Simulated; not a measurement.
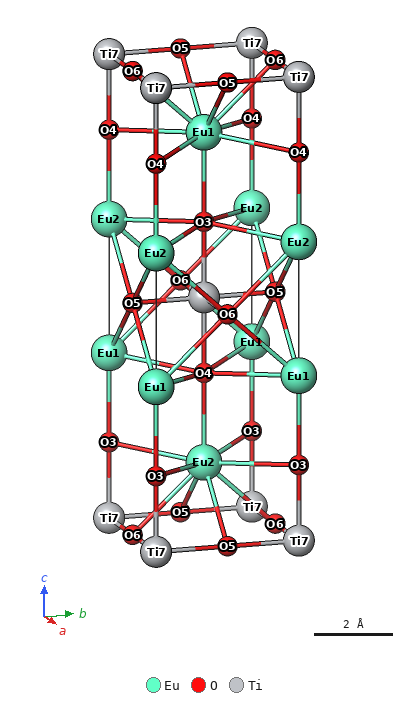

The structure as given in the input (ball-and-stick view of the cell 2 times as large as that of the calculation, set on its symmetry axes, seen slightly off an axis; atoms are numbered from 1 in the order of the input). An atom can appear more than once, as a periodic image.

**Single-point calculation of Eu₂TiO₄ (part 1 of 2)**

Eu₂TiO₄ (I4/mmm, 7 atoms in the cell), computed with DFT PBEsol, scalar-relativistic, plane waves, PAW, spin-polarised.

The structure derives from a Materials Project entry. Figures and captions count atoms from 1; the log counts them from 0 in places.

### Output
```
basis.fft_grid_basis auto: the FFT boxes are laid along the combinations [[1, 0, 1], [0, 1, 1], [0, 0, 1]] of the cell's own vectors, 3.902, 3.902 and 6.785 Å long. The dense box has 27×27×48 points. Along the cell's own vectors, as sized, it would have 48×48×48, 3.16 times as many. Of the 16 symmetry operations that the crystal satisfies within crystal.symmetry.tolerance (time reversal apart; of a slab, those that keep its plane) the dense box along the cell's own vectors carries 16, and the one as laid loses 12 of those. basis.fft_grid_basis: typed keeps the cell's own vectors: state it where this run's energies or levels are differenced outside the engine with another run's, or held beside a run that keeps those vectors.
Eu: projections on atomic orbitals take those of the free atom [Kr 4d10] 4f7 5s2 5p6 5d0 6s2, of charge +0.00 (hamiltonian.pseudopotentials.projection_atoms); the dataset's partial waves leave at most 1.0e-3 of an orbital's norm unspanned inside its sphere
Engine: dft, aarch64-unknown-linux-gnu
Pseudopotentials: kind: paw
Pseudopotential: Eu, paw, valence charge 17, recommended cutoff 420 eV (normal), Eu.paw
Pseudopotential: O, paw, valence charge 6, recommended cutoff 420 eV (normal), O.paw
Pseudopotential: Ti, paw, valence charge 12, recommended cutoff 420 eV (normal), Ti.paw
Functional definition: PBEsol
  exchange = pbesol_x
  correlation = pbesol_c
Crystal: 7 atoms, lattice volume = 94.372 Å³
Basis set: ecut = 420 eV, 1897 PW (Γ), FFT grids on a1+a3, a2+a3, a3, exchange–correlation on 54×54×96 points (8 copies of the dense FFT grid, shifted against one another)
Bands: 51, of which v1, the nominal top of the filled ones, is band 35 counted from 1 (34 counted from 0)
Symmetry: 16 space group operations
Space group: I4/mmm (ITA 139), of the structure as read, at distance tolerance 4.6e-5 Å
Magnetic group: BNS 139.531 (UNI 1191), of the structure as read, at distance tolerance 4.6e-5 Å
k-points: 30 of 216
Non-local potential: Eu, projectors of the file, l = 0: 3, l = 1: 2, l = 2: 2, l = 3: 3
Non-local potential: O, projectors of the file, l = 0: 2, l = 1: 2, l = 2: 1
Non-local potential: Ti, projectors of the file, l = 0: 3, l = 1: 2, l = 2: 3, l = 3: 1
PAW form: soft (Blöchl's): semilocal exchange-correlation on the pseudo side does not see the compensation charge
PAW frozen core: Eu, regenerated for the run's functional, and the local potential with it (the file was generated under x = pbe(κ = 0.804, μ = 0.2195149727645171), c = pbe(β = 0.06672455060314922))
PAW frozen core: O, regenerated for the run's functional, and the local potential with it (the file was generated under x = pbe(κ = 0.804, μ = 0.2195149727645171), c = pbe(β = 0.06672455060314922))
PAW frozen core: Ti, regenerated for the run's functional, and the local potential with it (the file was generated under x = pbe(κ = 0.804, μ = 0.2195149727645171), c = pbe(β = 0.06672455060314922))
PAW one-centre angular grid: Eu, 590 points (default); XC on 64 Gauss nodes
PAW one-centre angular grid: O, 110 points (default); XC on 64 Gauss nodes
PAW one-centre angular grid: Ti, 590 points (default); XC on 64 Gauss nodes
Initial density: superposition of atomic densities (chi_scale 0.1, normalization cell, long waves kept (reshape's long-wave potential 0.29 eV rms))
Starting moments: Σ|m| = 14 μB on 2 of 7 sites
Initial wavefunctions: pseudopotential atomic-orbital guess
Functional: x = pbesol(κ = 0.804, μ = 0.12345679012345678), c = pbesol(β = 0.046)
SCF iter   1: F=—  HF=-22070.893357 eV  |F-HF|=—  |Δ(HF+E_count)|=         —  Δρ=3.25e-1 (↑3.25e-1 ↓3.06e-1)  dr2=5.84e2  dr2_m=7.47e0  M=6.417 μB ∫|m|=6.977 μB  β_m=0.30  ethr=3.10e-3  ⟨swp⟩=5.8  Hψ=11537  notcnv=0
preconditioner: auto → Kerker (q_TF=auto, 2.596 Å⁻¹)  [metal: Δε(μ)=0.001 eV  Ē_g=12.126 eV  σ=0.100 eV  W_gap=0.01  n_scr=32 (ndim 8)  ℏωp=29.1 eV  f_vac=0.000  D(μ)=54.62/eV (n_scr^D=1696)]
spin=Collinear: Kerker preconditioning applied to the charge; magnetization (m = ρ↑ − ρ↓) channel mixes plain (no charge-response kernel on spin).
SCF iter   2: F=—  HF=-22127.683397 eV  |F-HF|=—  |Δ(HF+E_count)|=    5.68e1  Δρ=8.49e-1 (↑4.58e-1 ↓8.49e-1)  dr2=1.55e3  dr2_m=4.36e1  M=0.234 μB ∫|m|=0.411 μB  β_m=0.30  ethr=3.10e-3  ⟨swp⟩=5.2  Hψ=9609  notcnv=0  defer=293
SCF iter   3: F=—  HF=-22060.314768 eV  |F-HF|=—  |Δ(HF+E_count)|=    6.74e1  Δρ=3.26e-1 (↑2.91e-1 ↓3.26e-1)  dr2=2.78e1  dr2_m=7.65e1  M=13.713 μB ∫|m|=13.794 μB  β_m=1.00  ethr=3.10e-3  ⟨swp⟩=6.0  Hψ=10751  notcnv=0  defer=238
SCF iter   4: F=—  HF=-22039.649072 eV  |F-HF|=—  |Δ(HF+E_count)|=    2.07e1  Δρ=8.49e-2 (↑8.49e-2 ↓6.74e-2)  dr2=1.29e1  dr2_m=2.32e0  M=13.983 μB ∫|m|=14.273 μB  β_m=1.00  ethr=3.10e-3  ⟨swp⟩=3.9  Hψ=8085  notcnv=0  defer=234
SCF iter   5: F=—  HF=-22044.976632 eV  |F-HF|=—  |Δ(HF+E_count)|=    5.33e0  Δρ=7.89e-2 (↑7.89e-2 ↓6.37e-2)  dr2=2.49e1  dr2_m=3.20e-1  M=13.123 μB ∫|m|=13.504 μB  β_m=0.30  ethr=3.10e-3  ⟨swp⟩=4.1  Hψ=8356  notcnv=0  defer=233
Mixer restart at iter 5: flushing history
spin-set hold released at iteration 5 (site moments contracting): the magnetisation degrees of freedom join the quasi-Newton model from the next iteration; the mixer history was flushed
SCF iter   6: F=—  HF=-22051.297512 eV  |F-HF|=—  |Δ(HF+E_count)|=    6.32e0  Δρ=6.18e-2 (↑6.18e-2 ↓1.93e-2)  dr2=4.87e0  dr2_m=5.61e-1  M=14.000 μB ∫|m|=14.284 μB  β_m=0.49  ethr=3.10e-3  ⟨swp⟩=3.7  Hψ=7031  notcnv=0  defer=237
SCF iter   7: F=—  HF=-22056.980527 eV  |F-HF|=—  |Δ(HF+E_count)|=    5.68e0  Δρ=1.53e-1 (↑1.53e-1 ↓4.79e-2)  dr2=3.64e1  dr2_m=5.41e0  M=11.625 μB ∫|m|=12.021 μB  β_m=0.41  ethr=3.10e-3  ⟨swp⟩=4.2  Hψ=7409  notcnv=0  defer=273
SCF iter   8: F=—  HF=-22058.564342 eV  |F-HF|=—  |Δ(HF+E_count)|=    1.58e0  Δρ=5.73e-2 (↑5.73e-2 ↓1.90e-2)  dr2=4.70e0  dr2_m=4.93e-1  M=14.000 μB ∫|m|=14.232 μB  β_m=0.42  ethr=3.10e-3  ⟨swp⟩=4.4  Hψ=8125  notcnv=0  defer=207
SCF iter   9: F=—  HF=-22058.489731 eV  |F-HF|=—  |Δ(HF+E_count)|=   7.46e-2  Δρ=4.16e-2 (↑4.16e-2 ↓1.52e-2)  dr2=2.77e0  dr2_m=2.82e-1  M=13.997 μB ∫|m|=14.201 μB  β_m=0.71  ethr=3.10e-3  ⟨swp⟩=3.2  Hψ=6416  notcnv=0  defer=244
SCF iter  10: F=—  HF=-22058.214102 eV  |F-HF|=—  |Δ(HF+E_count)|=   2.76e-1  Δρ=1.98e-2 (↑1.98e-2 ↓8.05e-3)  dr2=7.00e-1  dr2_m=6.77e-2  M=13.944 μB ∫|m|=14.159 μB  β_m=0.74  ethr=3.10e-3  ⟨swp⟩=3.6  Hψ=5204  notcnv=0  defer=243
SCF iter  11: F=—  HF=-22058.195236 eV  |F-HF|=—  |Δ(HF+E_count)|=   1.89e-2  Δρ=2.78e-2 (↑2.78e-2 ↓5.40e-3)  dr2=1.14e0  dr2_m=1.55e-1  M=13.607 μB ∫|m|=13.830 μB  β_m=0.87  ethr=1.00e-3  ⟨swp⟩=4.2  Hψ=6135  notcnv=0  defer=261
SCF iter  12: F=—  HF=-22058.183024 eV  |F-HF|=—  |Δ(HF+E_count)|=   1.22e-2  Δρ=1.97e-2 (↑1.97e-2 ↓6.16e-3)  dr2=6.84e-1  dr2_m=7.34e-2  M=13.720 μB ∫|m|=13.969 μB  β_m=0.79  ethr=1.00e-3  ⟨swp⟩=3.0  Hψ=3863  notcnv=0  defer=261
SCF iter  13: F=—  HF=-22058.147023 eV  |F-HF|=—  |Δ(HF+E_count)|=   3.60e-2  Δρ=4.25e-3 (↑4.07e-3 ↓4.25e-3)  dr2=3.52e-2  dr2_m=8.08e-3  M=13.859 μB ∫|m|=14.135 μB  β_m=0.62  ethr=9.78e-4  ⟨swp⟩=2.6  Hψ=3910  notcnv=0  defer=256
SCF iter  14: F=—  HF=-22058.152363 eV  |F-HF|=—  |Δ(HF+E_count)|=   5.34e-3  Δρ=6.26e-3 (↑6.26e-3 ↓2.79e-3)  dr2=7.07e-2  dr2_m=8.69e-3  M=13.814 μB ∫|m|=14.082 μB  β_m=0.62  ethr=5.03e-5  ⟨swp⟩=1.6  Hψ=3253  notcnv=0  defer=243
SCF iter  15: F=—  HF=-22058.150865 eV  |F-HF|=—  |Δ(HF+E_count)|=   1.50e-3  Δρ=3.00e-3 (↑3.00e-3 ↓1.16e-3)  dr2=1.13e-2  dr2_m=2.27e-3  M=13.890 μB ∫|m|=14.157 μB  β_m=0.81  ethr=5.03e-5  ⟨swp⟩=2.1  Hψ=3475  notcnv=0  defer=243
SCF iter  16: F=—  HF=-22058.150684 eV  |F-HF|=—  |Δ(HF+E_count)|=   1.81e-4  Δρ=3.84e-4 (↑3.84e-4 ↓1.53e-4)  dr2=2.35e-4  dr2_m=3.94e-5  M=13.867 μB ∫|m|=14.134 μB  β_m=0.78  ethr=1.61e-5  ⟨swp⟩=1.5  Hψ=2951  notcnv=0  defer=243
SCF iter  17: F=—  HF=-22058.150661 eV  |F-HF|=—  |Δ(HF+E_count)|=   2.29e-5  Δρ=9.11e-5 (↑9.11e-5 ↓7.86e-5)  dr2=6.78e-5  dr2_m=1.66e-6  M=13.865 μB ∫|m|=14.132 μB  β_m=0.89  ethr=3.36e-7  ⟨swp⟩=2.7  Hψ=4979  notcnv=0  defer=243
SCF iter  18: F=—  HF=-22058.150593 eV  |F-HF|=—  |Δ(HF+E_count)|=   6.83e-5  Δρ=9.23e-5 (↑9.23e-5 ↓4.79e-5)  dr2=2.28e-5  dr2_m=1.44e-6  M=13.865 μB ∫|m|=14.132 μB  β_m=0.82  ethr=9.69e-8  ⟨swp⟩=2.3  Hψ=3904  notcnv=0  defer=243
SCF iter  19: F=—  HF=-22058.150591 eV  |F-HF|=—  |Δ(HF+E_count)|=   1.53e-6  Δρ=3.02e-5 (↑3.02e-5 ↓1.34e-5)  dr2=1.09e-6  dr2_m=1.91e-7  M=13.866 μB ∫|m|=14.133 μB  β_m=0.71  ethr=3.25e-8  ⟨swp⟩=2.1  Hψ=3786  notcnv=0  defer=243
SCF iter  20: F=—  HF=-22058.150591 eV  |F-HF|=—  |Δ(HF+E_count)|=   1.26e-7  Δρ=1.53e-5 (↑1.53e-5 ↓7.09e-6)  dr2=3.82e-7  dr2_m=5.40e-8  M=13.865 μB ∫|m|=14.133 μB  β_m=0.63  ethr=1.56e-9  ⟨swp⟩=2.3  Hψ=4572  notcnv=0  defer=243
iter 21 met the thresholds in force, and the SCF goes on: an eigenvalue changes by 0.69 meV, over its tolerance of 0.50 meV (output.eigenvalues, Limitations)
SCF iter  21: F=-22058.150591 eV  HF=-22058.150591 eV  |F-HF|=3.12e-8  |Δ(HF+E_count)|=   5.38e-9  Δρ=4.69e-6 (↑4.69e-6 ↓3.77e-6)  dr2=4.93e-8  dr2_m=6.98e-9  M=13.865 μB ∫|m|=14.133 μB  β_m=0.74  ethr=1.43e-10  ⟨swp⟩=13.2  Hψ=15873  notcnv=0
SCF iter  22: F=-22058.150591 eV  HF=-22058.150591 eV  |F-HF|=4.28e-9  |Δ(HF+E_count)|=   5.01e-9  Δρ=1.64e-6 (↑1.64e-6 ↓1.12e-6)  dr2=5.77e-9  dr2_m=6.71e-10  M=13.865 μB ∫|m|=14.133 μB  ethr=7.04e-11  ⟨swp⟩=2.6  Hψ=8926  notcnv=0
SCF 1 converged in 22 iterations: F = -22058.150591 eV  dr2 = 5.77e-9
  greatest PAW one-centre occupation: 1.000 electrons in one spin orbital (limit 2), on the Eu atom at site 1 (counted from 0), in its partial waves of l = 0
```

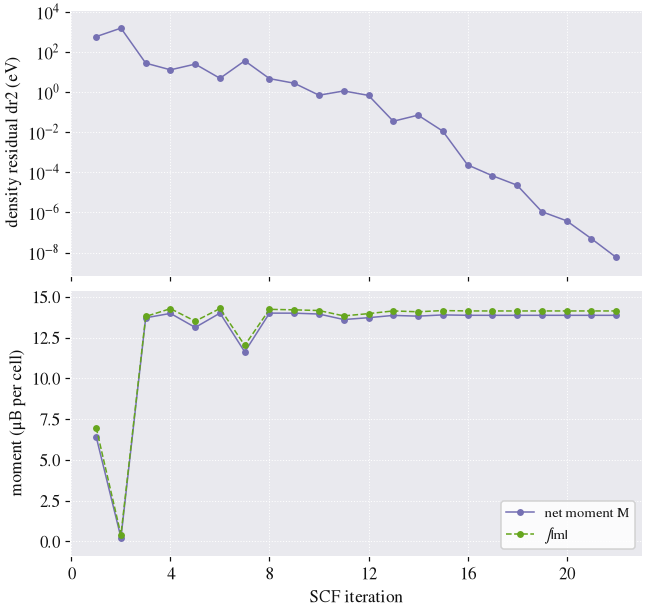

Convergence of the self-consistent field: density residual dr2 and magnetic moment against the SCF iteration. The residual falls unevenly and jumps up by a factor of two or more 3 times on the way down. The net moment goes from 6.4 to 13.9 μB per cell, with excursions between 0.2 and 14.0 on the way.

```
SCF converged after 22 iterations
an eigenvalue changed by more than its tolerance at an iteration that met the thresholds in force, so the SCF went on 1 time: the last check found none over its tolerance
Magnetization: 13.8653 μB (41.9327 up, 28.0673 down)
Absolute magnetization: 14.1329 μB (∫|ρ↑−ρ↓|, with the PAW one-centre terms)
Spin contamination: 0.0361 ħ² per cell (⟨S²⟩ above its minimum at these occupations)
Per-site moments (μB) at R_I (Å): [(6.497802476572344, 0.9860143498449916), (6.497802476572338, 0.9860143498449919), (-0.04462702950897563, 0.8336091924226308), (-0.044627029508975555, 0.8336091924226307), (-0.02086959944906158, 0.804748110375), (-0.0208695994490608, 0.804748110375), (0.16937136446975798, 0.804748110375)]
Free energy (F): -22058.150591 eV
Harris-Foulkes:  -22058.150591 eV  (|F-HF|=4.28e-9)
Internal energy: -22058.132114 eV  (E = F + TS)
E sigma→0 (E₀):  -22058.141352 eV
Entropy (-TS):   -0.018477 eV (-2.640 meV/atom)
Fermi energy:    13.956286 eV
--- Per-component energies (eV) ---
  E_band       = -10.857576
  E_kinetic    = 1682.073906
  E_local      = -5412.018971  (includes V_loc(G=0)·N_el)
  E_nonlocal   = 1139.720161
  E_hartree    = 2119.073487
  E_xc         = -747.057252
  E_vxc        = -909.542482  (∫ρ·V_xc dr)
  E_paw        = -14198.476657  (= ΣΔE_a)
  E_vpaw       = -749.247712  (= ΣTr[D̂ρ^β])
  E_aug_tail   = 0.009801  (compensation charges beyond the density's cutoff)
  E_ewald      = -6642.910786
  E_core_change = 1.454198  (= ΣΔE_core)
  E_smearing   = -0.018477  (= −TS)
  E_closure    = -0.000000  (closes the sum)
  Σ components = -22058.150591   (vs F -22058.150591, Δ=0.00e0)
```

Run time: the PBEsol single point behind this (7 atoms in its input) needed 7.1 s (wall time) on 8 threads of Arm Neoverse V2, with a peak memory of 0.71 GiB. Command: `dft run input.yaml --threads 8 --pin off --max-ram 14336MiB --backend cpu --events-out ev --progress --plain --runs-dir out`. The host was shared, and the program was a development build.
